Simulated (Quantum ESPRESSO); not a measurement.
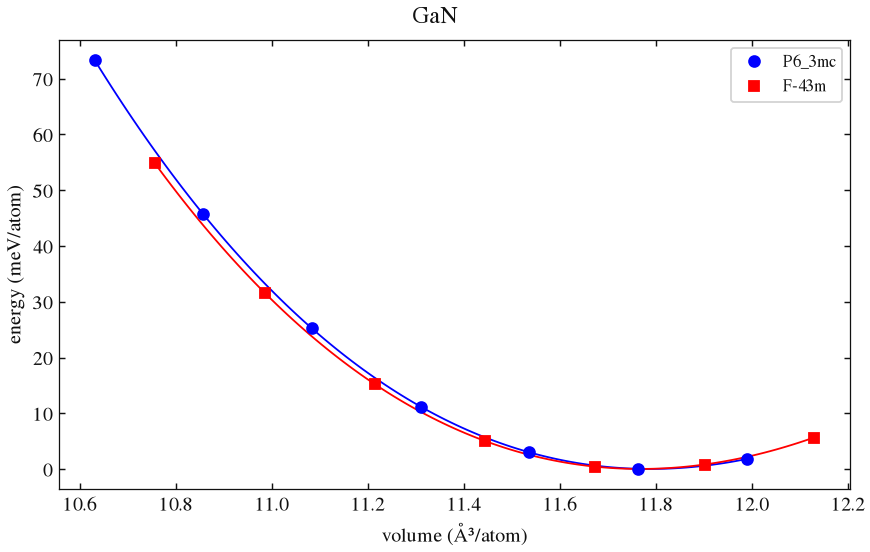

Plotted: energy against volume, with one curve for each structure, for GaN. Each energy curve has its own zero, so the curves don't rank the structures.

Method: plane-wave DFT, no spin polarisation; energies at scaled volumes of the given cell, shape and fractions fixed, counted from the fit's minimum, third-order Birch-Murnaghan fit (Quantum ESPRESSO 7.5). Level: PBE.

occupations Fermi–Dirac; smearing width 0.05 eV.

Settings that differ: P6_3mc: density cutoff 4900 eV, wave cutoff 612 eV, k mesh 10×10×5, potentials GBRV-1.5-PBE; F-43m: density cutoff 7620 eV, wave cutoff 952 eV, k mesh 10×10×10, potentials SSSP-1.3-efficiency-PBE.

Keep in mind: the atomic fractions, and in a volume scan the shape, are frozen while scaling, which makes layered, chain and framework solids too stiff.

Cost: of two timed runs behind this (PBE equation of state; inputs of 2 to 4 atoms), the shorter took 4.5 min of wall time and the longer 5.8 min, on one thread of Arm Neoverse V1 or Arm Neoverse V2. The hosts were shared with other jobs.
